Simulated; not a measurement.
**Run report: Al, geometry relaxation**

The run: geometry relaxation of Al (slab, 8 atoms in the cell). Method and program: DFT PBE, scalar-relativistic, plane waves, PAW, PAW set soft_1, no spin polarisation.

The structure derives from a Materials Project entry. The input holds or restrains some coordinates. Figures and captions count atoms from 1; the log counts them from 0 in places.

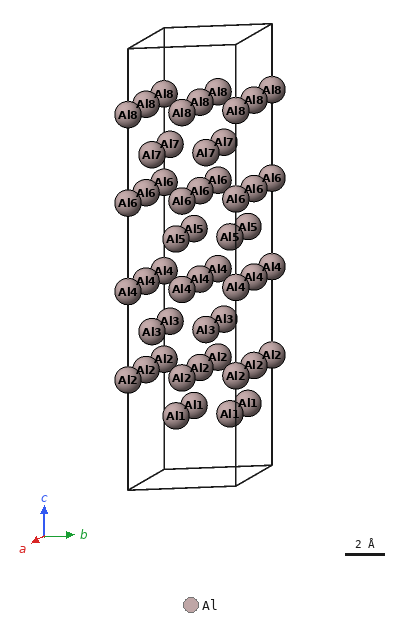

**Figure 1.** The input geometry (spheres-only view of the 2 × 2 repeat of the cell, with the vacuum cut short, seen slightly off an axis; atoms are numbered from 1 in the order of the input). An atom can appear more than once, as a periodic image.

The input
```yaml
crystal:
  lattice:
    - [2.8535431553, 0.0, 0.0]
    - [-1.4267715777, 2.4712408633, 0.0]
    - [0.0, 0.0, 30.4175525079]
  atoms:
    - { symbol: Al, position: [0.3333333333, 0.6666666667, 0.2301302841] }
    - { symbol: Al, position: [0.0, 0.0, 0.3072359172] }
    - { symbol: Al, position: [0.6666666667, 0.3333333333, 0.3843415503] }
    - { symbol: Al, position: [0.0, 0.0, 0.4614471834] }
    - { symbol: Al, position: [0.3333333333, 0.6666666667, 0.5385528166] }
    - { symbol: Al, position: [0.0, 0.0, 0.6156584497] }
    - { symbol: Al, position: [0.6666666667, 0.3333333333, 0.6927640828] }
    - { symbol: Al, position: [0.0, 0.0, 0.7698697159] }
basis:
  ecutwfc: 420
kpoints:
  mp_grid: { grid: [12, 12, 1] }
hamiltonian:
  xc: pbe
  pseudopotentials: { kind: paw, paw: { folder: soft_1 } }
scf:
  occupations: { method: gaussian, width: 0.1 }
output:
  forces: true
  eigenvalues: true
relax:
  adjacent_minimum: "off"
  f_tol: 0.03
  max_steps: 50
  constraints: [{ sites: [0, 1, 2, 3] }]
efield:
  axis: 3
  dipole_correction: true
  ramp_width: 0.04
```

Hardware: 1 thread of Arm Neoverse V2, 24 GiB of memory available, shared host.

Launched with:
```bash
dft run input.yaml --threads 1 --pin off --max-ram 3072MiB --backend cpu --events-out ev --progress --plain --runs-dir out
```

Output
```
Engine: dft, aarch64-unknown-linux-gnu
Pseudopotentials: kind: paw
Pseudopotential: Al, paw, valence charge 3, recommended cutoff 420 eV (normal), [file]
Functional definition: PBE
  parameter kappa = 0.804
  parameter beta = 0.06672455060314922
  exchange = pbe_x(kappa = kappa, mu = beta*pi^2/3)
  correlation = pbe_c(beta = beta)
Crystal: 8 atoms, lattice volume = 214.498 Å³
Basis set: ecut = 420 eV, 4217 PW (Γ), exchange–correlation on 40×40×432 points (8 copies of the dense FFT grid, shifted against one another)
Bands: 20, of which v1, the nominal top of the filled ones, is band 12 counted from 1 (11 counted from 0)
Symmetry: 6 space group operations
Space group: P3m1 (ITA 156), of the structure as read, at distance tolerance 6.0e-5 Å
k-points: 19 of 144 (time reversal used)
Non-local potential: Al, projectors of the file, l = 0: 2, l = 1: 2, l = 2: 1
PAW form: soft (Blöchl's): semilocal exchange-correlation on the pseudo side does not see the compensation charge
PAW one-centre angular grid: Al, 110 points (default); XC on 64 Gauss nodes
Initial density: superposition of atomic densities (neutral atoms: chi_scale 0, normalization atom)
Initial wavefunctions: pseudopotential atomic-orbital guess
Functional: x = pbe(κ = 0.804, μ = 0.2195149727645171), c = pbe(β = 0.06672455060314922)
SCF iter   1: F=—  HF=-4300.057196 eV  |F-HF|=—  |Δ(HF+E_count)|=         —  Δρ=2.01e-2  dr2=1.11e1  ethr=3.10e-3  p=0.000 e·Å  D=6.98e-14 V/Å  ΔV_dip=-0.00 eV  dr2_dipole=3.87e-4  V_vac-E_F(+/−)=6.84/6.84 eV  ⟨swp⟩=9.2  Hψ=2807  notcnv=0  defer=1
efield: sawtooth ramp at fractional position 0.9800 (placed from the atoms, in the widest stretch of the axis that holds none; the zero of the levels goes with the place), width 0.0400; the density the first Hamiltonian is built on has a dipole p = 0.000 e·Å; the dipole correction subtracts the counter field D = 6.98e-14 V/Å, which shifts the + side's vacuum level by -0.00 eV against the − side's; the planar-averaged density in the ramp window peaks in size at 1.1e-8 e/Å³
preconditioner: auto → LDOS  [metal: Δε(μ)=0.021 eV  Ē_g=7.073 eV  σ=0.100 eV  W_gap=0.12  n_scr=18 (ndim 8)  ℏωp=12.4 eV  f_vac=0.294  D(μ)=3.16/eV (n_scr^D=14)  β→1.0]
SCF iter   2: F=—  HF=-4299.277432 eV  |F-HF|=—  |Δ(HF+E_count)|=   7.80e-1  Δρ=7.06e-3  dr2=9.42e-1  ethr=3.10e-3  p=-0.003 e·Å  D=-2.18e-3 V/Å  ΔV_dip=0.07 eV  dr2_dipole=1.16e-1  V_vac-E_F(+/−)=3.94/3.87 eV  ⟨swp⟩=3.9  Hψ=918  notcnv=0  defer=38
SCF iter   3: F=—  HF=-4299.254384 eV  |F-HF|=—  |Δ(HF+E_count)|=   2.30e-2  Δρ=2.27e-3  dr2=1.71e-1  ethr=3.10e-3  p=0.003 e·Å  D=2.53e-3 V/Å  ΔV_dip=-0.08 eV  dr2_dipole=9.96e-2  V_vac-E_F(+/−)=4.41/4.48 eV  ⟨swp⟩=2.8  Hψ=590  notcnv=0  defer=41
SCF iter   4: F=—  HF=-4299.239588 eV  |F-HF|=—  |Δ(HF+E_count)|=   1.48e-2  Δρ=4.76e-4  dr2=3.77e-3  ethr=7.14e-4  p=0.001 e·Å  D=7.95e-4 V/Å  ΔV_dip=-0.02 eV  dr2_dipole=2.06e-5  V_vac-E_F(+/−)=4.25/4.28 eV  ⟨swp⟩=2.1  Hψ=536  notcnv=0  defer=40
SCF iter   5: F=—  HF=-4299.239371 eV  |F-HF|=—  |Δ(HF+E_count)|=   2.17e-4  Δρ=1.30e-4  dr2=2.63e-4  ethr=1.57e-5  p=0.001 e·Å  D=9.36e-4 V/Å  ΔV_dip=-0.03 eV  dr2_dipole=1.55e-4  V_vac-E_F(+/−)=4.16/4.19 eV  ⟨swp⟩=2.2  Hψ=608  notcnv=0  defer=40
SCF iter   6: F=—  HF=-4299.239401 eV  |F-HF|=—  |Δ(HF+E_count)|=   3.07e-5  Δρ=3.07e-5  dr2=4.27e-5  ethr=1.09e-6  p=0.001 e·Å  D=8.77e-4 V/Å  ΔV_dip=-0.03 eV  dr2_dipole=1.15e-5  V_vac-E_F(+/−)=4.15/4.18 eV  ⟨swp⟩=2.1  Hψ=476  notcnv=0  defer=40
SCF iter   7: F=-4299.239400 eV  HF=-4299.239402 eV  |F-HF|=1.04e-6  |Δ(HF+E_count)|=   1.22e-7  Δρ=9.62e-6  dr2=1.42e-6  ethr=9.38e-8  p=0.001 e·Å  D=9.19e-4 V/Å  ΔV_dip=-0.03 eV  dr2_dipole=1.13e-8  V_vac-E_F(+/−)=4.15/4.17 eV  ⟨swp⟩=20.1  Hψ=2665  notcnv=0
SCF 1 converged in 7 iterations: F = -4299.239400 eV  dr2 = 1.42e-6
  greatest PAW one-centre occupation: 0.466 electrons in one spin orbital (limit 2), on the Al atom at site 7 (counted from 0), in its partial waves of l = 0
relax step   1: F+E_penalty+E_count = -4299.23940048 eV  Δ(F+E_penalty+E_count) = +0.000e0 eV  max|allowed force component| = 1.247e-1 eV/Å  Δτ_max = 0.0000 Å  (7 SCF iters, dr2 threshold 2.25e-5 eV, accepted)
Initial density: handed on by an earlier stage of this run
Initial wavefunctions: those handed on with the density
iter 1 solved again at ethr=3.26e-4 eV; its pass at ethr=3.10e-3 eV (dr2=7.81e-2 eV) is discarded
SCF iter   1: F=—  HF=-4299.246160 eV  |F-HF|=—  |Δ(HF+E_count)|=         —  Δρ=1.07e-3  dr2=6.63e-2  ethr=3.26e-4  p=0.001 e·Å  D=9.19e-4 V/Å  ΔV_dip=-0.03 eV  dr2_dipole=2.40e-2  V_vac-E_F(+/−)=4.14/4.16 eV  ⟨swp⟩=1.1  Hψ=1431  notcnv=0  defer=38
efield: sawtooth ramp at fractional position 0.9800 (handed on by an earlier solve), width 0.0400; the density the first Hamiltonian is built on has a dipole p = 0.001 e·Å; the dipole correction subtracts the counter field D = 9.19e-4 V/Å, which shifts the + side's vacuum level by -0.03 eV against the − side's; the planar-averaged density in the ramp window peaks in size at 2.4e-6 e/Å³
preconditioner: auto → LDOS  [insulator: Δε(μ)=0.149 eV  Ē_g=6.853 eV  σ=0.100 eV  W_gap=0.71  n_scr=18 (ndim 8)  ℏωp=12.4 eV  f_vac=0.305  D(μ)=1.70/eV (n_scr^D=10)  ε∞_Penn≈4.3  β→1.0]
SCF iter   2: F=—  HF=-4299.245077 eV  |F-HF|=—  |Δ(HF+E_count)|=   1.08e-3  Δρ=8.36e-4  dr2=5.49e-2  ethr=2.76e-4  p=-0.001 e·Å  D=-6.48e-4 V/Å  ΔV_dip=0.02 eV  dr2_dipole=1.72e-2  V_vac-E_F(+/−)=4.19/4.17 eV  ⟨swp⟩=2.2  Hψ=459  notcnv=0  defer=38
SCF iter   3: F=—  HF=-4299.243127 eV  |F-HF|=—  |Δ(HF+E_count)|=   1.95e-3  Δρ=1.09e-4  dr2=2.55e-4  ethr=2.29e-4  p=0.001 e·Å  D=1.18e-3 V/Å  ΔV_dip=-0.04 eV  dr2_dipole=5.40e-5  V_vac-E_F(+/−)=4.14/4.17 eV  ⟨swp⟩=1.4  Hψ=366  notcnv=0  defer=38
SCF iter   4: F=—  HF=-4299.243051 eV  |F-HF|=—  |Δ(HF+E_count)|=   7.67e-5  Δρ=4.87e-5  dr2=1.15e-4  ethr=1.06e-6  p=0.002 e·Å  D=1.49e-3 V/Å  ΔV_dip=-0.05 eV  dr2_dipole=4.09e-5  V_vac-E_F(+/−)=4.13/4.17 eV  ⟨swp⟩=2.3  Hψ=625  notcnv=0  defer=38
SCF iter   5: F=—  HF=-4299.243045 eV  |F-HF|=—  |Δ(HF+E_count)|=   5.58e-6  Δρ=1.83e-5  dr2=7.91e-6  ethr=4.79e-7  p=0.002 e·Å  D=1.43e-3 V/Å  ΔV_dip=-0.04 eV  dr2_dipole=2.54e-7  V_vac-E_F(+/−)=4.13/4.17 eV  ⟨swp⟩=1.0  Hψ=345  notcnv=0  defer=38
SCF iter   6: F=-4299.243045 eV  HF=-4299.243045 eV  |F-HF|=4.49e-7  |Δ(HF+E_count)|=   2.90e-7  Δρ=3.90e-6  dr2=3.53e-7  ethr=4.05e-9  p=0.002 e·Å  D=1.42e-3 V/Å  ΔV_dip=-0.04 eV  dr2_dipole=1.46e-7  V_vac-E_F(+/−)=4.13/4.17 eV  ⟨swp⟩=17.1  Hψ=2496  notcnv=0
SCF 2 converged in 6 iterations: F = -4299.243045 eV  dr2 = 3.53e-7
  greatest PAW one-centre occupation: 0.465 electrons in one spin orbital (limit 2), on the Al atom at site 7 (counted from 0), in its partial waves of l = 0
relax step   2: F+E_penalty+E_count = -4299.24304488 eV  Δ(F+E_penalty+E_count) = -3.644e-3 eV  max|allowed force component| = 4.017e-2 eV/Å  Δτ_max = 0.0651 Å  (6 SCF iters, dr2 threshold 9.72e-7 eV, accepted)
SCF iter   1: F=—  HF=-4299.243471 eV  |F-HF|=—  |Δ(HF+E_count)|=         —  Δρ=2.21e-4  dr2=2.44e-3  ethr=9.43e-5  p=0.002 e·Å  D=1.42e-3 V/Å  ΔV_dip=-0.04 eV  dr2_dipole=8.22e-4  V_vac-E_F(+/−)=4.13/4.17 eV  ⟨swp⟩=2.9  Hψ=917  notcnv=0  defer=35
efield: sawtooth ramp at fractional position 0.9800 (handed on by an earlier solve), width 0.0400; the density the first Hamiltonian is built on has a dipole p = 0.002 e·Å; the dipole correction subtracts the counter field D = 1.42e-3 V/Å, which shifts the + side's vacuum level by -0.04 eV against the − side's; the planar-averaged density in the ramp window peaks in size at 3.2e-6 e/Å³
preconditioner: auto → LDOS  [insulator: Δε(μ)=0.118 eV  Ē_g=6.855 eV  σ=0.100 eV  W_gap=0.59  n_scr=18 (ndim 8)  ℏωp=12.4 eV  f_vac=0.305  D(μ)=2.04/eV (n_scr^D=12)  ε∞_Penn≈4.3  β→1.0]
SCF iter   2: F=—  HF=-4299.243381 eV  |F-HF|=—  |Δ(HF+E_count)|=   9.00e-5  Δρ=1.38e-4  dr2=4.88e-4  ethr=1.02e-5  p=0.002 e·Å  D=1.56e-3 V/Å  ΔV_dip=-0.05 eV  dr2_dipole=6.86e-5  V_vac-E_F(+/−)=4.13/4.17 eV  ⟨swp⟩=1.2  Hψ=563  notcnv=0  defer=35
SCF iter   3: F=—  HF=-4299.243339 eV  |F-HF|=—  |Δ(HF+E_count)|=   4.12e-5  Δρ=2.10e-5  dr2=5.12e-6  ethr=2.03e-6  p=0.002 e·Å  D=1.31e-3 V/Å  ΔV_dip=-0.04 eV  dr2_dipole=1.70e-6  V_vac-E_F(+/−)=4.13/4.17 eV  ⟨swp⟩=2.2  Hψ=497  notcnv=0  defer=35
SCF iter   4: F=—  HF=-4299.243368 eV  |F-HF|=—  |Δ(HF+E_count)|=   2.85e-5  Δρ=8.13e-6  dr2=9.67e-7  ethr=2.13e-8  p=0.002 e·Å  D=1.34e-3 V/Å  ΔV_dip=-0.04 eV  dr2_dipole=5.37e-7  V_vac-E_F(+/−)=4.13/4.17 eV  ⟨swp⟩=2.5  Hψ=637  notcnv=0  defer=35
SCF iter   5: F=-4299.243368 eV  HF=-4299.243368 eV  |F-HF|=2.41e-8  |Δ(HF+E_count)|=   1.11e-7  Δρ=1.56e-6  dr2=2.42e-8  ethr=4.17e-10  p=0.002 e·Å  D=1.32e-3 V/Å  ΔV_dip=-0.04 eV  dr2_dipole=7.48e-9  V_vac-E_F(+/−)=4.13/4.17 eV  ⟨swp⟩=10.6  Hψ=2107  notcnv=0
SCF 3 converged in 5 iterations: F = -4299.243368 eV  dr2 = 2.42e-8
relax step   3: F+E_penalty+E_count = -4299.24336809 eV  Δ(F+E_penalty+E_count) = -3.232e-4 eV  max|allowed force component| = 3.259e-3 eV/Å  Δτ_max = 0.0077 Å  (5 SCF iters, accepted)
```

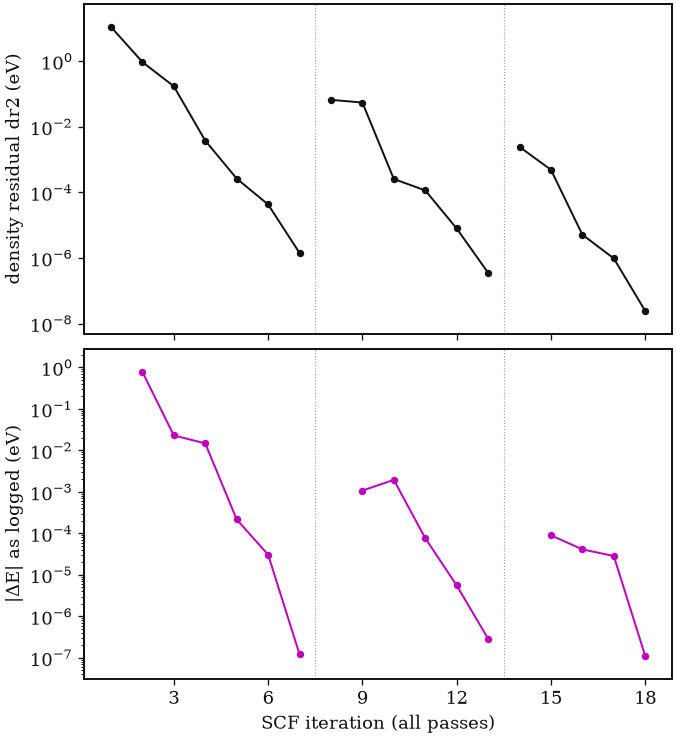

**Figure 2.** Convergence of the self-consistent field: density residual dr2 and size of the energy change against the SCF iteration. The dotted lines part the SCF passes of the relaxation: geometry steps, rejected trials and re-solves on a re-selected basis. The passes take 7, 6 and 5 iterations.

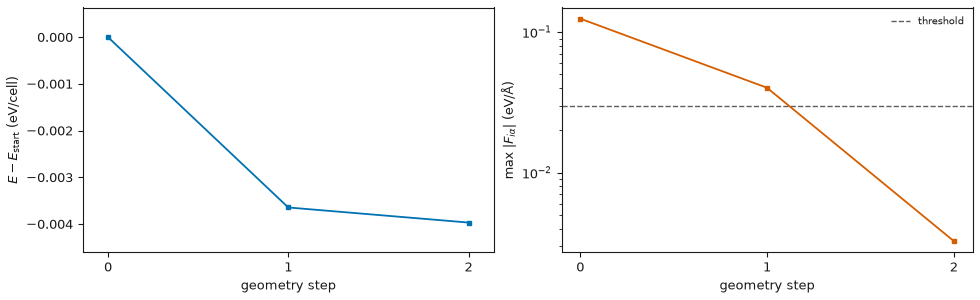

**Figure 3.** Progress of the restrained relaxation, step by step (the first geometry is step 0 here and step 1 in the log).

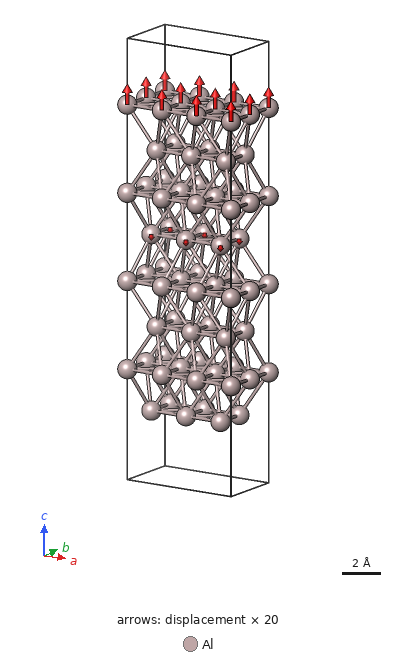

**Figure 4.** The starting structure with the displacements as red arrows, magnified 20 times (ball-and-stick view of the 3 × 2 repeat of the cell, with the vacuum cut short, seen slightly off an axis). The largest move is that of Al8, 0.057 Å. The cell doesn't change. Distances before and after: Al7–Al8 2.866 → 2.908 Å, Al4–Al5 2.866 → 2.851 Å, Al5–Al6 2.866 → 2.876 Å. Over 2 geometry steps the energy falls by 4.0 meV per cell of the calculation. The largest force component left free by the constraints goes from 0.12 to 0.0033 eV/Å. (Atoms are counted from 1 in the order of the input.)

```
SCF converged after 5 iterations
Free energy (F): -4299.243368 eV
Harris-Foulkes:  -4299.243368 eV  (|F-HF|=2.41e-8)
Internal energy: -4299.233367 eV  (E = F + TS)
E sigma→0 (E₀):  -4299.238367 eV
Entropy (-TS):   -0.010001 eV (-1.250 meV/atom)
Fermi energy:    3.283521 eV
Dipole field:    D = 0.001431 V/Å  (p = 0.001696 e·Å, saw-weighted, corrected)
Work function:   Φ+ = 4.1302 eV   Φ− = 4.1737 eV
Levels:          The Fermi level and band energies are counted from a zero that moves with the ramp; work functions are not
--- Per-component energies (eV) ---
  E_band       = -22.039166
  E_kinetic    = 175.694982
  E_local      = -5411.063116  (includes V_loc(G=0)·N_el)
  E_nonlocal   = 80.401815
  E_hartree    = 2695.395016
  E_xc         = -299.017078
  E_vxc        = -229.992213  (∫ρ·V_xc dr)
  E_paw        = -3755.084362  (= ΣΔE_a)
  E_vpaw       = -27.863288  (= ΣTr[D̂ρ^β])
  E_aug_tail   = -0.000016  (compensation charges beyond the density's cutoff)
  E_efield     = 0.000001  (sawtooth field / dipole correction)
  E_vefield    = -0.000169  (∫n·V_field dr)
  E_ewald      = 2214.439390
  E_smearing   = -0.010001  (= −TS)
  E_closure    = 0.000000  (closes the sum)
  Σ components = -4299.243368   (vs F -4299.243368, Δ=0.00e0)
--- Forces (eV/Å), atoms counted from 1 ---
  atom   1  Al     0.00000000     0.00000000    -0.04437060
  atom   2  Al    -0.00000000     0.00000000     0.01970012
  atom   3  Al    -0.00000000    -0.00000000     0.00812683
  atom   4  Al    -0.00000000    -0.00000000     0.01260499
  atom   5  Al     0.00000000     0.00000000     0.00216416
  atom   6  Al     0.00000000    -0.00000000    -0.00056270
  atom   7  Al    -0.00000000    -0.00000000    -0.00092398
  atom   8  Al     0.00000000    -0.00000000     0.00325916
  max |Σ_I F_I| component: 2.01e-6 eV/Å
--- Band table (eV; the first three rows and the last of 19) ---
  k-point 0: bands = ["-7.6326", "-7.3316", "-6.8725", "-6.2099", "-5.4059", "-4.4184", "-3.2767", "-1.9415", "-0.5973", "0.9898", "2.6026", "4.2518", "5.7587", "6.9088", "7.2565", "8.6210", "8.7048", "10.7990", "10.8472", "13.2716"]
  k-point 1: bands = ["-7.4646", "-7.1639", "-6.7053", "-6.0433", "-5.2401", "-4.2534", "-3.1126", "-1.7771", "-0.4400", "1.1476", "2.7584", "4.4051", "5.9121", "7.0661", "7.4199", "8.7657", "8.8576", "10.8904", "10.9535", "11.5953"]
  k-point 2: bands = ["-6.9620", "-6.6621", "-6.2049", "-5.5447", "-4.7439", "-3.7598", "-2.6218", "-1.2866", "0.0315", "1.6180", "3.2199", "4.8531", "6.3494", "7.4938", "7.8843", "8.4876", "8.6744", "9.0866", "9.2580", "9.4496"]
  k-point 18: bands = ["0.0983", "0.2450", "0.2453", "0.3705", "0.5181", "0.5246", "0.7484", "0.9145", "0.9393", "1.3217", "1.4552", "1.5965", "2.3760", "2.4699", "2.6995", "3.0083", "3.4872", "3.5056", "4.5718", "4.5854"]
--- Relaxed structure (3 steps of the walk, 3 accepted, 0 SCFs on fresh bases) ---
  F+E_penalty+E_count = -4299.24336809 eV   max|allowed force component| = 3.259e-3 eV/Å
  atoms:
    - { symbol: Al, position: [0.33333333333333337, 0.6666666666666667, 0.2301302841] }
    - { symbol: Al, position: [0.0, 0.0, 0.30723591720000004] }
    - { symbol: Al, position: [0.6666666666666667, 0.3333333333333333, 0.3843415503] }
    - { symbol: Al, position: [0.0, 0.0, 0.46144718340000007] }
    - { symbol: Al, position: [0.33333333333333337, 0.6666666666666667, 0.5379472562917801] }
    - { symbol: Al, position: [1.1135010677596588e-19, 1.2345844313922065e-19, 0.6154600395637966] }
    - { symbol: Al, position: [0.6666666666666667, 0.3333333333333333, 0.6929910903281701] }
    - { symbol: Al, position: [-1.0586158158880593e-18, -1.1737308952478093e-18, 0.7717560195084927] }
```

Trajectory as extended XYZ (Å, eV, eV/Å), 3 frames, from step=1 to step=3
```
8
Lattice="2.8535 0.0000 0.0000 -1.4268 2.4712 0.0000 0.0000 0.0000 30.4176" Properties=species:S:1:pos:R:3:forces:R:3 step=1 energy=-4299.23940
Al    0.0000    1.6475    7.0000    0.0000   0.0000  -0.0472
Al    0.0000    0.0000    9.3454    0.0000   0.0000   0.0191
Al    1.4268    0.8237   11.6907    0.0000   0.0000   0.0037
Al    0.0000    0.0000   14.0361    0.0000   0.0000   0.0689
Al    0.0000    1.6475   16.3815    0.0000   0.0000  -0.0801
Al    0.0000    0.0000   18.7268    0.0000   0.0000   0.0105
Al    1.4268    0.8237   21.0722    0.0000   0.0000  -0.0996
Al    0.0000    0.0000   23.4176    0.0000   0.0000   0.1247
8
Lattice="2.8535 0.0000 0.0000 -1.4268 2.4712 0.0000 0.0000 0.0000 30.4176" Properties=species:S:1:pos:R:3:forces:R:3 step=2 energy=-4299.24305
Al    0.0000    1.6475    7.0000    0.0000   0.0000  -0.0436
Al    0.0000    0.0000    9.3454    0.0000   0.0000   0.0193
Al    1.4268    0.8237   11.6907    0.0000   0.0000   0.0095
Al    0.0000    0.0000   14.0361    0.0000   0.0000  -0.0087
Al    0.0000    1.6475   16.3555    0.0000   0.0000   0.0328
Al    0.0000    0.0000   18.7172    0.0000   0.0000  -0.0200
Al    1.4268    0.8237   21.0727    0.0000   0.0000   0.0402
Al    0.0000    0.0000   23.4826    0.0000   0.0000  -0.0294
8
Lattice="2.8535 0.0000 0.0000 -1.4268 2.4712 0.0000 0.0000 0.0000 30.4176" Properties=species:S:1:pos:R:3:forces:R:3 step=3 energy=-4299.24337
Al    0.0000    1.6475    7.0000    0.0000   0.0000  -0.0444
Al    0.0000    0.0000    9.3454    0.0000   0.0000   0.0197
Al    1.4268    0.8237   11.6907    0.0000   0.0000   0.0081
Al    0.0000    0.0000   14.0361    0.0000   0.0000   0.0126
Al    0.0000    1.6475   16.3630    0.0000   0.0000   0.0022
Al    0.0000    0.0000   18.7208    0.0000   0.0000  -0.0006
Al    1.4268    0.8237   21.0791    0.0000   0.0000  -0.0009
Al    0.0000    0.0000   23.4749    0.0000   0.0000   0.0033
```

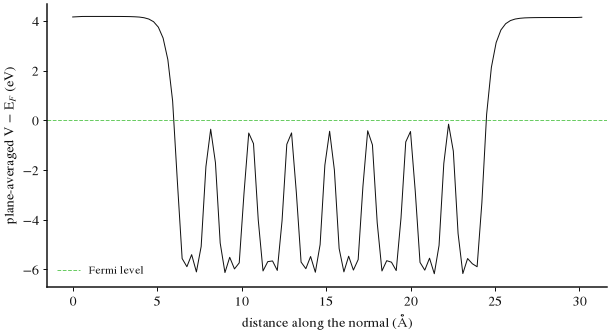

**Figure 5.** Plane average of the electrostatic potential energy of an electron across the cell, from the Fermi level. The vacuum level lies 4.13 eV above the Fermi level on the upper side and 4.17 eV on the lower.

Key numbers

- outcome: converged under the restraints of the input
- electrons treated: 24
- free energy: −4299.2434 eV
- work function, top face: 4.13 eV
- work function, bottom face: 4.17 eV
- Fermi energy: 3.284 eV
- gap on the k-point mesh: none (metallic)
- final volume: 214.50 Å³
- work function (upper face): 4.13 eV
- largest force (length of the vector) at the end, held atoms and coordinates included: 0.044 eV/Å
- wall time: 21 s
- peak memory: 0.38 GiB
